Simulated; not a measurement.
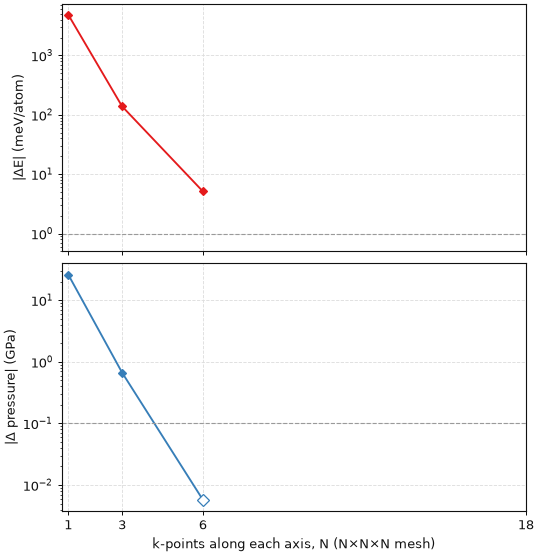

Convergence test: the k-point mesh is varied and all else is held.
The run: Ga2AsP (R3m, 4 atoms in the cell), by DFT PBE, scalar-relativistic, plane waves, PAW; cutoff 420 eV, Gaussian smearing of 0.02 eV.
ΔE is the free energy less its value at the densest setting, 18×18×18.
Dashed lines or grey bands mark the tolerance: 1 meV/atom and 0.1 GPa.
On logarithmic panels, open markers lie below the reference value and filled ones above.

**What is enough for the free energy to 1 meV/atom?**

The free energy at the last setting but one, 6×6×6, is still more than 1 meV/atom from the densest setting's value, so the scan doesn't show it converged. It is off by 4900 meV/atom at 1×1×1, 140 meV/atom at 3×3×3 and 5.1 meV/atom at 6×6×6 (always above it). The system has a gap at this level.

**How does the pressure behave (tolerance 0.1 GPa)?**

The pressure is within 0.1 GPa of the densest setting's value from 6×6×6 on. That rests on a single mesh and may be a chance crossing. It is off by 26 GPa at 1×1×1 and 0.67 GPa at 3×3×3.

Timing: 4 timed runs behind this (PBE single point; inputs of 4 atoms) took 0.42 to 36 s of wall time each, on one thread of AMD EPYC 9R45 (Zen 5). Launch command: `dft run input.yaml --threads 1 --pin off --max-ram 2560MiB --backend cpu --events-out ev --progress --plain --runs-dir out`. The hosts were shared, so the times are rough. The program was a development build.
